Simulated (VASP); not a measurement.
```cif
data_structure
_symmetry_space_group_name_H-M 'P 1'
_symmetry_Int_Tables_number 1
_cell_length_a 2.9218
_cell_length_b 2.9218
_cell_length_c 5.9165
_cell_angle_alpha 90.000
_cell_angle_beta 90.000
_cell_angle_gamma 120.000
_cell_volume 43.74
loop_
_atom_site_label
_atom_site_type_symbol
_atom_site_fract_x
_atom_site_fract_y
_atom_site_fract_z
_atom_site_occupancy
Ta1 Ta 0.00000 0.00000 0.50000 1
Ta2 Ta 0.00000 0.00000 0.00000 1
N1 N 0.33333 0.66667 0.25000 1
N2 N 0.66667 0.33333 0.75000 1
```

Space group P6₃/mmc; a cell that goes back to a database of computed crystals (as listed there, or changed since), not necessarily the ambient phase; computed pressure about −10 GPa in this cell.

Computed with VASP 6.6.1, Kohn-Sham DFT of a periodic cell, PBEsol, VASP PAW PBE potentials, recommended.

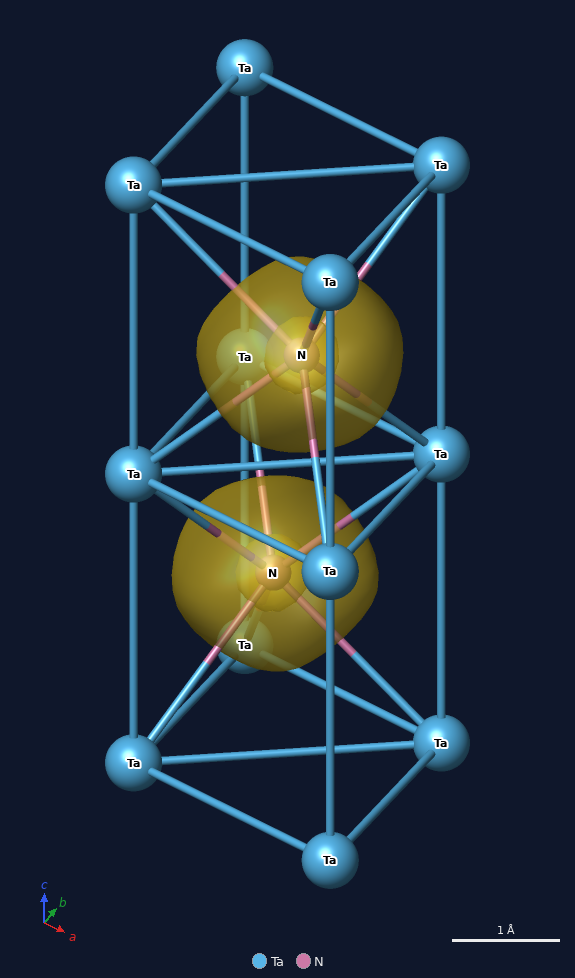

TaN. Isosurface of the ELF at 0.6 (yellow), seen at an oblique angle. Only the valence region is drawn (cores and ρ < 0.01 e/Å³ removed). Sticks mark near contacts.

Q: What do the ELF domains correspond to?

A: The ELF exceeds this value in two regions wrapped around N (the valence shell of each), counted in one cell of 4 atoms. Regions shared between cells count once.

Values along some short contacts:
Ta–N (2.24 Å): the ELF peaks at about 0.80 in the valence shell of N, 0.6 Å from its nucleus, and is about 0.20 at the midpoint: no localised pair shows between them. Ta–Ta (2.92 Å): the ELF is about 0.30 at the midpoint: no localised pair shows between them.

The VASP run behind this (4 atoms in its input) took 29 s on one MPI rank of Intel Xeon Platinum 8488C (Sapphire Rapids). The command was `mpirun -np 1 vasp_std > vasp.out`. The host was shared with other jobs.
